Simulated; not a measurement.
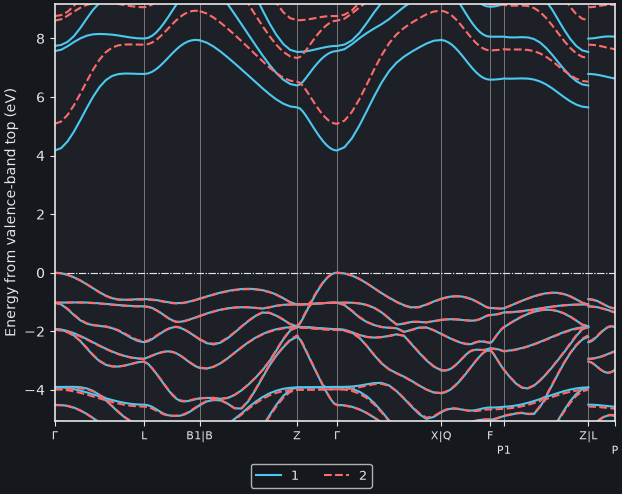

Band structures of Al2O3, space group R3m (No. 160), 5 atoms in the primitive cell (a = 3.002 Å, c = 17.300 Å (hexagonal axes)), by two methods on the same cell. Each is counted from its own valence-band top.

Q: Which curve is which? The methods: PBEsol, r2SCAN.

A: 1 is PBEsol; 2 is r2SCAN. PBEsol gives a gap of 4.17 eV along the path and r2SCAN gives a gap of 5.09 eV along the path.

Settings. PBEsol: built-in PAW, no spin polarisation, no spin-orbit coupling, 10×10×10 k mesh, 420 eV cutoff, Fermi-Dirac smearing of 0.05 eV. r2SCAN: built-in PAW, no spin polarisation, no spin-orbit coupling, 10×10×10 k mesh, 500 eV cutoff, Fermi-Dirac smearing of 0.05 eV.

In reduced coordinates of the cell that was run, L is (0.5, 0, 0), B1 is (0.5, 0.182, −0.182), B is (0.818, 0.5, 0.182), Z is (0.5, 0.5, 0.5), X is (0.341, 0, −0.341), Q is (0.659, 0.341, 0), F is (0.5, 0.5, 0), P1 is (0.659, 0.659, 0.182) and P is (0.818, 0.341, 0.341). The PAW data sets were made with another functional. LDA, GGA and most meta-GGA functionals understate gaps. The usual form of Al2O3 is corundum.

Wall-clock times with 5 atoms in the input: PBEsol band structure, 9.9 s; r2SCAN band structure, 20 s. They ran on one thread of Intel Xeon at 2.3 GHz. Launch command: `dft run input.yaml --threads 1 --pin off --max-ram 3584MiB --backend cpu --events-out ev --progress --plain --runs-dir out`. This isn't a like-for-like benchmark. The hosts were shared, and the program was a development build.
